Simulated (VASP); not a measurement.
Phonon dispersion calculation of ZrN (part 1 of 6)

The run: phonon dispersion calculation of ZrN (Fm-3m, 16 atoms in the cell). Method and program: Kohn-Sham DFT of a periodic cell, PBE, VASP PAW PBE potentials, recommended, no spin polarisation (VASP 6.6.1).

The structure derives from an entry of the Crystallography Open Database.

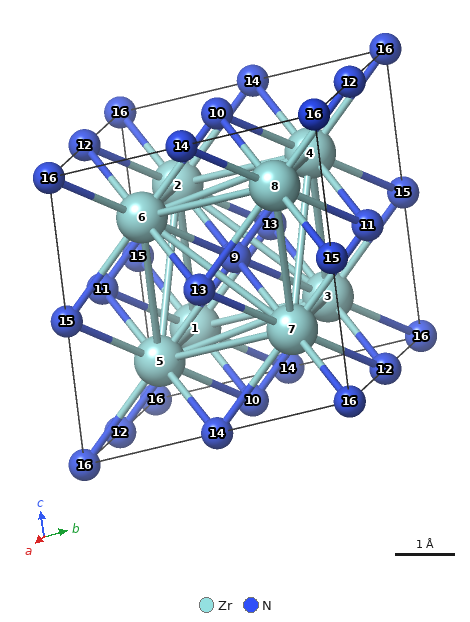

**Figure 1.** The structure (ball-and-stick view of the cell of the calculation, seen slightly off an axis; atoms are numbered from 1 in the order of the input). An atom can appear more than once, as a periodic image.

## INCAR
```
ALGO = Normal
EDIFF = 1E-7
ENCUT = 520
GGA = PE
IBRION = 6
ISIF = 2
ISMEAR = 1
LASPH = T
LCHARG = F
LPHON_DISPERSION = T
LREAL = Auto
LWAVE = F
NELM = 80
NFREE = 2
NSW = 1
PHON_NWRITE = -3
POTIM = 0.015
PREC = Accurate
SIGMA = 0.1
```

## KPOINTS
```
k-points
0
Gamma
  3 3 3
```

## POSCAR
```
Zr N 
 1.0000000000000000
     0.0000000000000000    4.5148501489999999    4.5148501489999999
     4.5148501489999999    0.0000000000000000    4.5148501489999999
     4.5148501489999999    4.5148501489999999    0.0000000000000000
 Zr  N  
   8   8
Direct
  0.2500000000000000  0.2500000000000000  0.2500000000000000
  0.2500000000000002  0.2500000000000002  0.7499999999999999
  0.2500000000000001  0.7499999999999999  0.2499999999999999
  0.2500000000000001  0.7499999999999999  0.7500000000000000
  0.7499999999999999  0.2500000000000001  0.2499999999999999
  0.7499999999999999  0.2500000000000001  0.7500000000000000
  0.7499999999999999  0.7499999999999999  0.2500000000000002
  0.7500000000000000  0.7500000000000000  0.7499999999999999
  0.4999999999999999  0.4999999999999999  0.4999999999999999
  0.5000000000000001  0.5000000000000001 -0.0000000000000002
  0.4999999999999999 -0.0000000000000001  0.5000000000000001
  0.4999999999999999  0.0000000000000001  0.0000000000000000
 -0.0000000000000001  0.4999999999999999  0.5000000000000001
  0.0000000000000001  0.4999999999999999  0.0000000000000000
  0.0000000000000001  0.0000000000000001  0.4999999999999998
  0.0000000000000001  0.0000000000000001  0.0000000000000001
```

Machine: 4 threads of Intel Xeon @ 2.50GHz (Skylake/Cascade Lake), 192 GiB of memory available, shared host.

Launched with:
```bash
cat potpaw_PBE.64/Zr_sv/POTCAR potpaw_PBE.64/N/POTCAR > POTCAR
mpirun -np 4 vasp_std > vasp.out
```

## OSZICAR
```
N       E                     dE             d eps       ncg     rms          rms(c)
DAV:   1     0.140082186253E+04    0.14008E+04   -0.73374E+04   672   0.168E+03
DAV:   2    -0.509387605648E+02   -0.14518E+04   -0.14065E+04   776   0.494E+02
DAV:   3    -0.181484308364E+03   -0.13055E+03   -0.12949E+03   960   0.128E+02
DAV:   4    -0.189971576619E+03   -0.84873E+01   -0.84694E+01   992   0.277E+01
DAV:   5    -0.190441228968E+03   -0.46965E+00   -0.46952E+00   968   0.546E+00    0.679E+01
DAV:   6    -0.162741041222E+03    0.27700E+02   -0.16151E+02   828   0.392E+01    0.292E+01
DAV:   7    -0.162832553103E+03   -0.91512E-01   -0.13305E+01   900   0.956E+00    0.174E+01
DAV:   8    -0.162807479331E+03    0.25074E-01   -0.12397E+00   808   0.396E+00    0.176E+00
DAV:   9    -0.162761916345E+03    0.45563E-01   -0.48837E-01   832   0.173E+00    0.106E+00
DAV:  10    -0.162760836497E+03    0.10798E-02   -0.55409E-02   880   0.903E-01    0.304E-01
DAV:  11    -0.162761023359E+03   -0.18686E-03   -0.19054E-03   888   0.185E-01    0.534E-02
DAV:  12    -0.162760973274E+03    0.50085E-04   -0.12433E-04   928   0.442E-02    0.148E-02
DAV:  13    -0.162760975455E+03   -0.21811E-05   -0.78815E-06   976   0.105E-02    0.240E-03
DAV:  14    -0.162760975096E+03    0.35927E-06   -0.44069E-07   728   0.289E-03    0.151E-03
DAV:  15    -0.162760974816E+03    0.27995E-06   -0.47236E-08   504   0.872E-04    0.422E-04
DAV:  16    -0.162760974710E+03    0.10542E-06   -0.17154E-08   480   0.523E-04    0.236E-04
DAV:  17    -0.162760974710E+03    0.33469E-09   -0.66736E-09   480   0.311E-04
   1 F= -.16276097E+03 E0= -.16276144E+03  d E =0.138631E-02
 Found     2 degrees of freedom:
       N       E                     dE             d eps       ncg     rms          rms(c)
DAV:   1    -0.162757126796E+03    0.38479E-02   -0.99964E-01  1016   0.453E+00    0.988E-02
DAV:   2    -0.162759159352E+03   -0.20326E-02   -0.21352E-02  1184   0.629E-01    0.608E-02
DAV:   3    -0.162759172792E+03   -0.13440E-04   -0.64495E-04  1576   0.802E-02    0.371E-02
DAV:   4    -0.162759172450E+03    0.34191E-06   -0.46098E-05  1200   0.265E-02    0.184E-02
DAV:   5    -0.162759174474E+03   -0.20234E-05   -0.96070E-06  1360   0.118E-02    0.524E-03
DAV:   6    -0.162759174845E+03   -0.37103E-06   -0.13361E-06  1480   0.419E-03    0.199E-03
DAV:   7    -0.162759174808E+03    0.36773E-07   -0.13784E-07   856   0.178E-03
   2 F= -.16275917E+03 E0= -.16275963E+03  d E =0.137396E-02
       N       E                     dE             d eps       ncg     rms          rms(c)
DAV:   1    -0.162751639943E+03    0.75349E-02   -0.35848E+00  1008   0.804E+00    0.191E-01
DAV:   2    -0.162759089320E+03   -0.74494E-02   -0.78358E-02  1196   0.119E+00    0.117E-01
DAV:   3    -0.162759167192E+03   -0.77872E-04   -0.24906E-03  1540   0.158E-01    0.713E-02
DAV:   4    -0.162759166732E+03    0.46010E-06   -0.14216E-04  1232   0.477E-02    0.361E-02
DAV:   5    -0.162759173847E+03   -0.71155E-05   -0.39792E-05  1384   0.246E-02    0.904E-03
DAV:   6    -0.162759174824E+03   -0.97720E-06   -0.61545E-06  1368   0.894E-03    0.458E-03
DAV:   7    -0.162759174839E+03   -0.14323E-07   -0.58863E-07  1176   0.337E-03
   3 F= -.16275917E+03 E0= -.16275963E+03  d E =0.137391E-02
       N       E                     dE             d eps       ncg     rms          rms(c)
DAV:   1    -0.162756443058E+03    0.27318E-02   -0.19267E+00  1008   0.597E+00    0.242E-01
DAV:   2    -0.162759588788E+03   -0.31457E-02   -0.34619E-02  1276   0.757E-01    0.137E-01
DAV:   3    -0.162759463850E+03    0.12494E-03   -0.10379E-03  1532   0.104E-01    0.587E-02
DAV:   4    -0.162759447659E+03    0.16191E-04   -0.16694E-04  1264   0.471E-02    0.141E-02
DAV:   5    -0.162759447250E+03    0.40899E-06   -0.18455E-05  1272   0.180E-02    0.983E-03
DAV:   6    -0.162759446458E+03    0.79191E-06   -0.35126E-06  1416   0.780E-03    0.321E-03
DAV:   7    -0.162759446272E+03    0.18552E-06   -0.88890E-07  1176   0.347E-03    0.107E-03
DAV:   8    -0.162759446207E+03    0.65886E-07   -0.12186E-07   784   0.169E-03
   4 F= -.16275945E+03 E0= -.16275990E+03  d E =0.137486E-02
       N       E                     dE             d eps       ncg     rms          rms(c)
DAV:   1    -0.162758549148E+03    0.89712E-03   -0.32775E+00  1008   0.494E+00    0.415E-01
DAV:   2    -0.162759837064E+03   -0.12879E-02   -0.28933E-02  1280   0.474E-01    0.261E-01
DAV:   3    -0.162759432702E+03    0.40436E-03   -0.29615E-03  1320   0.161E-01    0.693E-02
DAV:   4    -0.162759445456E+03   -0.12755E-04   -0.31462E-04  1272   0.601E-02    0.331E-02
DAV:   5    -0.162759446808E+03   -0.13512E-05   -0.24556E-05  1272   0.216E-02    0.185E-02
DAV:   6    -0.162759446093E+03    0.71492E-06   -0.84145E-06  1336   0.121E-02    0.534E-03
DAV:   7    -0.162759446135E+03   -0.42148E-07   -0.18754E-06  1312   0.611E-03    0.160E-03
DAV:   8    -0.162759446148E+03   -0.12893E-07   -0.48356E-07  1120   0.247E-03
   5 F= -.16275945E+03 E0= -.16275990E+03  d E =0.137489E-02
```

## Parts of OUTCAR
```
EDIFF = 1E-7
   ENCUT = 520
   GGA = PE
   IBRION = 6
   ISIF = 2
   ISMEAR = 1
   LASPH = T
   LREAL = Auto
   NELM = 80
   NFREE = 2
   NSW = 1
   POTIM = 0.015
   PREC = Accurate

 ion  position               nearest neighbor table
   1  0.250  0.250  0.250-  10 2.26  11 2.26  12 2.26  13 2.26  14 2.26  15 2.26   2 3.19   3 3.19
                             5 3.19   2 3.19   4 3.19   6 3.19   3 3.19   4 3.19   7 3.19   5 3.19
   2  0.250  0.250  0.750-   9 2.26  11 2.26  12 2.26  13 2.26  14 2.26  16 2.26   1 3.19   4 3.19
                             6 3.19   1 3.19   3 3.19   5 3.19   3 3.19   4 3.19   8 3.19   5 3.19
   3  0.250  0.750  0.250-   9 2.26  10 2.26  12 2.26  13 2.26  15 2.26  16 2.26   1 3.19   4 3.19
                             7 3.19   2 3.19   4 3.19   8 3.19   1 3.19   2 3.19   5 3.19   5 3.19
   4  0.250  0.750  0.750-   9 2.26  10 2.26  11 2.26  14 2.26  15 2.26  16 2.26   2 3.19   3 3.19
                             8 3.19   1 3.19   3 3.19   7 3.19   1 3.19   2 3.19   6 3.19   6 3.19
   5  0.750  0.250  0.250-   9 2.26  10 2.26  11 2.26  14 2.26  15 2.26  16 2.26   1 3.19   6 3.19
                             7 3.19   2 3.19   6 3.19   8 3.19   3 3.19   7 3.19   8 3.19   1 3.19
   6  0.750  0.250  0.750-   9 2.26  10 2.26  12 2.26  13 2.26  15 2.26  16 2.26   2 3.19   5 3.19
                             8 3.19   1 3.19   5 3.19   7 3.19   4 3.19   7 3.19   8 3.19   1 3.19
   7  0.750  0.750  0.250-   9 2.26  11 2.26  12 2.26  13 2.26  14 2.26  16 2.26   3 3.19   5 3.19
                             8 3.19   4 3.19   6 3.19   8 3.19   1 3.19   5 3.19   6 3.19   1 3.19
   8  0.750  0.750  0.750-  10 2.26  11 2.26  12 2.26  13 2.26  14 2.26  15 2.26   4 3.19   6 3.19
                             7 3.19   3 3.19   5 3.19   7 3.19   2 3.19   5 3.19   6 3.19   2 3.19
   9  0.500  0.500  0.500-   2 2.26   3 2.26   4 2.26   5 2.26   6 2.26   7 2.26
  10  0.500  0.500  0.000-   1 2.26   3 2.26   4 2.26   5 2.26   6 2.26   8 2.26
  11  0.500  0.000  0.500-   1 2.26   2 2.26   4 2.26   5 2.26   7 2.26   8 2.26
  12  0.500  0.000  0.000-   1 2.26   2 2.26   3 2.26   6 2.26   7 2.26   8 2.26
  13  0.000  0.500  0.500-   1 2.26   2 2.26   3 2.26   6 2.26   7 2.26   8 2.26
  14  0.000  0.500  0.000-   1 2.26   2 2.26   4 2.26   5 2.26   7 2.26   8 2.26
  15  0.000  0.000  0.500-   1 2.26   3 2.26   4 2.26   5 2.26   6 2.26   8 2.26
  16  0.000  0.000  0.000-   2 2.26   3 2.26   4 2.26   5 2.26   6 2.26   7 2.26

  LATTYP: Found a face centered cubic cell.
 ALAT       =     9.0297002980

  Lattice vectors:

 A1 = (   0.0000000000,   4.5148501490,   4.5148501490)
 A2 = (   4.5148501490,   0.0000000000,   4.5148501490)
 A3 = (   4.5148501490,   4.5148501490,   0.0000000000)

Analysis of symmetry for initial positions (statically):
=====================================================================
 Subroutine PRICEL returns following result:

  LATTYP: Found a face centered cubic cell.
 ALAT       =     4.5148501490

  Lattice vectors:

 A1 = (   0.0000000000,   2.2574250745,   2.2574250745)
 A2 = (   2.2574250745,   0.0000000000,   2.2574250745)
 A3 = (   2.2574250745,   2.2574250745,   0.0000000000)

   8 primitive cells build up your supercell.

 Routine SETGRP: Setting up the symmetry group for a
 face centered cubic supercell.

 Subroutine GETGRP returns: Found 48 space group operations
 (whereof 48 operations were pure point group operations)
 out of a pool of 48 trial point group operations.

The static configuration has the point symmetry O_h .

Analysis of symmetry for dynamics (positions and initial velocities):
=====================================================================
 Subroutine PRICEL returns following result:

  LATTYP: Found a face centered cubic cell.
 ALAT       =     4.5148501490

  Lattice vectors:

 A1 = (   0.0000000000,   2.2574250745,   2.2574250745)
 A2 = (   2.2574250745,   0.0000000000,   2.2574250745)
 A3 = (   2.2574250745,   2.2574250745,   0.0000000000)

   8 primitive cells build up your supercell.

 Routine SETGRP: Setting up the symmetry group for a
 face centered cubic supercell.

 Subroutine GETGRP returns: Found 48 space group operations
 (whereof 48 operations were pure point group operations)
 out of a pool of 48 trial point group operations.

The dynamic configuration has the point symmetry O_h .

 Subroutine INISYM returns: Found 48 space group operations
 (whereof 48 operations are pure point group operations),
 and found     8 'primitive' translations

----------------------------------------------------------------------------------------

                                     Primitive cell

  volume of cell :      23.0075

  direct lattice vectors                    reciprocal lattice vectors
     0.000000000  2.257425074  2.257425074    -0.221491294  0.221491294  0.221491294
     2.257425074  0.000000000  2.257425074     0.221491294 -0.221491294  0.221491294
     2.257425074  2.257425074  0.000000000     0.221491294  0.221491294 -0.221491294

  length of vectors
     3.192481156  3.192481156  3.192481156     0.383634174  0.383634174  0.383634174

  position of ions in fractional coordinates (direct lattice)
     0.500000000  0.500000000  0.500000000
     0.000000000  0.000000000  0.000000000

  ion indices of the primitive-cell ions
   primitive index   ion index
                 1           1
                 2           9

----------------------------------------------------------------------------------------

 KPOINTS: k-points

Automatic generation of k-mesh.
 Grid dimensions read from file:
 generate k-points for:    3    3    3

 Generating k-lattice:

  Cartesian coordinates                     Fractional coordinates (reciprocal lattice)
    -0.036915216  0.036915216  0.036915216     0.333333333  0.000000000  0.000000000
     0.036915216 -0.036915216  0.036915216     0.000000000  0.333333333  0.000000000
     0.036915216  0.036915216 -0.036915216     0.000000000  0.000000000  0.333333333

  Length of vectors
     0.063939029  0.063939029  0.063939029

  Shift w.r.t. Gamma in fractional coordinates (k-lattice)
     0.000000000  0.000000000  0.000000000

 Subroutine IBZKPT returns following result:
 ===========================================

 Found      4 irreducible k-points:

 Following reciprocal coordinates:
            Coordinates               Weight
  0.000000  0.000000  0.000000      1.000000
  0.333333  0.000000  0.000000      8.000000
  0.333333  0.333333  0.000000      6.000000
 -0.333333  0.333333  0.000000     12.000000
   k-points           NKPTS =      4   k-points in BZ     NKDIM =      4   number of bands    NBANDS=     84
   number of dos      NEDOS =    301   number of ions     NIONS =     16
   total plane-waves  NPLWV = 110592
   dimension x,y,z NGX =    48 NGY =   48 NGZ =   48
   dimension x,y,z NGXF=    96 NGYF=   96 NGZF=   96
   ions per type =               8   8
   NGX,Y,Z   is equivalent  to a cutoff of  12.50, 12.50, 12.50 a.u.
   NGXF,Y,Z  is equivalent  to a cutoff of  25.00, 25.00, 25.00 a.u.
 SYSTEM =  unknown system
   PREC   = accura    normal or accurate (medium, high low for compatibility)
   ISTART =      0    job   : 0-new  1-cont  2-samecut
   ICHARG =      2    charge: 1-file 2-atom 10-const
   ISPIN  =      1    spin polarized calculation?
   LNONCOLLINEAR =      F non collinear calculations
   LSORBIT =      F    spin-orbit coupling
   LASPH  =      T    aspherical Exc in radial PAW
   ENCUT  =  520.0 eV  38.22 Ry    6.18 a.u.  11.87 11.87 11.87*2*pi/ulx,y,z
   NELM   =     80;   NELMIN=  2; NELMDL= -5     # of ELM steps
   EDIFF  = 0.1E-06   stopping-criterion for ELM
   LREAL  =      T    real-space projection
   EDIFFG = 0.1E-05   stopping-criterion for IOM
   NSW    =    229    number of steps for IOM
   IBRION =      6    ionic relax: 0-MD 1-quasi-New 2-CG
   NFREE  =      2    steps in history (QN), initial steepest desc. (CG)
   ISIF   =      2    stress and relaxation
   ISYM   =      2    0-nonsym 1-usesym 2-fastsym
   POTIM  = 0.0150    time-step for ionic-motion
   TEBEG  =    0.0;   TEEND  =   0.0 temperature during run
   PSTRESS=    0.0 pullay stress
   NELECT =     136.0000    total number of electrons
   NUPDOWN=      -1.0000    fix difference up-down
   EMIN   =  10.00;   EMAX   =-10.00  energy-range for DOS
   EFERMI =   0.00;   METHOD = LEGACY
   ISMEAR =     1;   SIGMA  =   0.10  broadening in eV -4-tet -1-fermi 0-gaus
   EFERMI_NEDOS =   21; number of points for ismear=-14 and -15
   IALGO  =     38    algorithm
   IMIX   =      4    mixing-type and parameters
     AMIX     =   0.40;   BMIX     =  1.00
     AMIX_MAG =   1.60;   BMIX_MAG =  1.00
  volume/ion in A,a.u.               =      11.50        77.63
  Fermi-wavevector in a.u.,A,eV,Ry     =   1.480021  2.796834 29.803036  2.190461
  Thomas-Fermi vector in A             =   2.594106
   LORBIT       =      0    0 simple, 1 ext, 2 COOP (PROOUT), +10 PAW based schemes
   GGA     = PE    functional components
   LHFCALC =     F    Hartree Fock is set to
   AEXX    =    0.0000 exact exchange contribution
   IVDW    =     0    specifies the selected vdW correction
   LEPSILON=     F    determine dielectric tensor
   LRPA    =     F    only Hartree local field effects (RPA)
 finite differences with symmetry
 non-spin polarized calculation
 Methfessel and Paxton  Order N= 1 SIGMA  =   0.10
  energy-cutoff  :      520.00
  volume of cell :      184.06
 maximum number of plane-waves:      4968
   NGX = 23   NGY = 23   NGZ = 23

--------------------------------------- Ionic step        1  -------------------------------------------

 number of electron     136.0000006 magnetization

 Free energy of the ion-electron system (eV)
  ---------------------------------------------------
  ext. energy  EPLUGINS =         0.00000000
  ---------------------------------------------------
  free energy    TOTEN  =      -162.76097471 eV

  energy without entropy =     -162.76236102  energy(sigma->0) =     -162.76143681

------------------------ aborting loop because EDIFF is reached ----------------------------------------

  FORCE on cell =-STRESS in cart. coord.  units (eV):
  Direction    XX          YY          ZZ          XY          YZ          ZX
  --------------------------------------------------------------------------------------
  -------------------------------------------------------------------------------------
  Total       16.9876874     16.9876874     16.9876874      0.0000000     -0.0000000      0.0000000
  in kB      147.8716189    147.8716189    147.8716189      0.0000000     -0.0000000      0.0000000
  external PRESSURE =     147.8716189 kB  Pullay stress =       0.0000000 kB

 VOLUME and BASIS-vectors are now :
 -----------------------------------------------------------------------------
  energy-cutoff  :      520.00
  volume of cell :      184.06
      direct lattice vectors                 reciprocal lattice vectors
     0.000000000  4.514850149  4.514850149    -0.110745647  0.110745647  0.110745647
     4.514850149  0.000000000  4.514850149     0.110745647 -0.110745647  0.110745647
     4.514850149  4.514850149  0.000000000     0.110745647  0.110745647 -0.110745647

 POSITION                                       TOTAL-FORCE (eV/Angst)
 -----------------------------------------------------------------------------------
      2.25743      2.25743      2.25743         0.000000     -0.000000     -0.000000
      4.51485      4.51485      2.25743        -0.000000     -0.000000      0.000000
      4.51485      2.25743      4.51485        -0.000000      0.000000     -0.000000
      6.77228      4.51485      4.51485        -0.000000      0.000000     -0.000000
      2.25743      4.51485      4.51485        -0.000000      0.000000      0.000000
      4.51485      6.77228      4.51485        -0.000000     -0.000000      0.000000
      4.51485      4.51485      6.77228         0.000000      0.000000     -0.000000
      6.77228      6.77228      6.77228         0.000000      0.000000     -0.000000
      4.51485      4.51485      4.51485         0.000000     -0.000000      0.000000
      2.25743      2.25743      4.51485         0.000000      0.000000      0.000000
      2.25743      4.51485      2.25743         0.000000     -0.000000      0.000000
      0.00000      2.25743      2.25743         0.000000      0.000000     -0.000000
      4.51485      2.25743      2.25743        -0.000000      0.000000      0.000000
      2.25743      0.00000      2.25743        -0.000000      0.000000     -0.000000
      2.25743      2.25743      0.00000        -0.000000      0.000000      0.000000
      0.00000      0.00000      0.00000         0.000000     -0.000000      0.000000
```

Run time: the VASP run behind this needed 6.1 min on 4 MPI ranks of Intel Xeon Platinum 8175M (Skylake/Cascade Lake). The machine was shared, so the time is rough.
